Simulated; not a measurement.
System: CdTe, space group P6_3mc (No. 186).

Starting cell:
```yaml
crystal:
  lattice:
    - [4.63330, 0.00000, 0.00000]
    - [-2.31660, 4.01250, 0.00000]
    - [0.00000, 0.00000, 7.60240]
  atoms:
    - { symbol: Cd, position: [0.33333, 0.66667, 0.00036] }
    - { symbol: Cd, position: [0.66667, 0.33333, 0.50036] }
    - { symbol: Te, position: [0.33333, 0.66667, 0.37464] }
    - { symbol: Te, position: [0.66667, 0.33333, 0.87464] }
```

Input of one of the runs behind the figure:
```
crystal:
  lattice:
    - [4.6639519369, 0.0, 0.0]
    - [-2.3319759684, 4.0391008594, 0.0]
    - [0.0, 0.0, 7.6527808803]
  atoms:
    - { symbol: Cd, position: [0.3333333333, 0.6666666667, 0.00036456] }
    - { symbol: Cd, position: [0.6666666667, 0.3333333333, 0.50036456] }
    - { symbol: Te, position: [0.3333333333, 0.6666666667, 0.37463544] }
    - { symbol: Te, position: [0.6666666667, 0.3333333333, 0.87463544] }
kpoints:
  mp_grid: { grid: [8, 8, 4] }
scf:
  occupations: { method: fermi_dirac, width: 0.01 }
hamiltonian:
  xc: pbe
  pseudopotentials: { kind: paw }
output:
  forces: true
  stress: true
  eigenvalues: true
  efg: { contact_densities: true }
```

Launched with:
```bash
dft run input.yaml --threads 1 --pin off --max-ram 4096MiB --backend cpu --events-out ev --progress --plain --runs-dir out
```

Computed with an electronic-structure code: periodic Kohn-Sham DFT of a crystal at fixed atoms, scaled to the stated factor times the given cell; pressure positive in compression. Level: PBE.

| setting | value |
| --- | --- |
| method | frozen-core PAW |
| relativity | scalar |
| k mesh | 8×8×4 |
| occupations | Fermi–Dirac |
| smearing width | 0.01 eV |
| wave cutoff | 420 eV |
| PAW set | soft_2 |

V(given) is 35.33 Å³/atom.

What does the calculation give for the pressure and largest field gradient Vzz against V/V(given)? The V/V(given) takes the values 0.96, 0.99, 1.02, 1.06.

The pressure falls from 2.741 GPa at V/V(given) 0.96 to −1.042 GPa at 1.06, and changes sign near 1.03. The largest field gradient Vzz falls from 0.877 1e21 V/m² at V/V(given) 0.96 to 0.741 1e21 V/m² at 1.06.

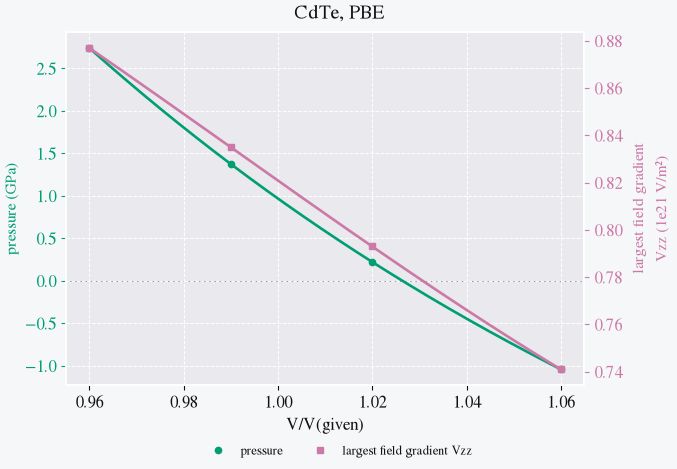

Caveats: field gradient without spin-orbit coupling on heavy atoms; no spin-orbit coupling on heavy atoms; the atomic fractions, and in a volume scan the shape, are frozen while scaling, which makes layered, chain and framework solids too stiff.

Cost: 4 timed runs behind this (inputs of 4 atoms) took 9 to 11 s of wall time each, on one thread of Intel Xeon 6975P-C (Granite Rapids). The hosts were shared, so the times are rough. The program was a development build.
